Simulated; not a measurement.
```
Hf S
1.0
    -3.34653    0.00000    0.00000
     0.00000   -5.79636    0.00000
     0.17496    0.00000   11.66424
Hf S
8 4
Direct
  0.50146 0.83359 0.89861
  0.00146 0.33359 0.89861
  0.00146 0.66641 0.39861
  0.50146 0.16641 0.39861
  0.49854 0.83359 0.60139
  0.99854 0.33359 0.60139
  0.99854 0.66641 0.10139
  0.49854 0.16641 0.10139
  0.50000 0.50031 0.75000
  0.00000 0.00031 0.75000
  0.00000 0.99969 0.25000
  0.50000 0.49969 0.25000
```

Space group C2/c; a cell that goes back to a database of computed crystals (as listed there, or changed since), not necessarily the ambient phase.

Level of theory: DFT PBEsol, scalar-relativistic, plane waves, PAW.

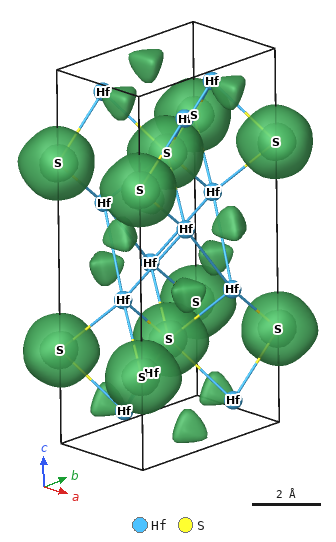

Hf2S. Isosurface of the ELF at 0.7 (green), seen at an oblique angle. Core shells and regions of very low density are left out. Sticks mark near contacts.

In a PAW calculation such maps are meaningful between the atoms, not at the nuclei.

Describe the localisation domains.

Answer. At this value the surface marks out four regions wrapped around S (the valence shell of each) and eight pockets between the atoms, centred on no nucleus (multi-centre or interstitial), counted in one cell of 12 atoms. Regions shared between cells count once.

Values along some short contacts:
Hf–S (2.58 Å): the ELF peaks at about 0.85 in the valence shell of S, 0.8 Å from its nucleus, and is about 0.30 at the midpoint; no shared electron pair shows on this line. Hf–Hf (3.03 Å): the ELF is about 0.25 at the midpoint: no localised pair shows between them.

Time and hardware: the PBEsol relaxation behind this (6 atoms in its input) took 2.5 min (wall time) on one thread of Intel Xeon 6975P-C (Granite Rapids), with a peak memory of 1.1 GiB. Launch command: `dft run input.yaml --threads 1 --pin off --max-ram 2560MiB --backend cpu --events-out ev --progress --plain --runs-dir out`. The host was shared, so the time is rough. The program was a development build.
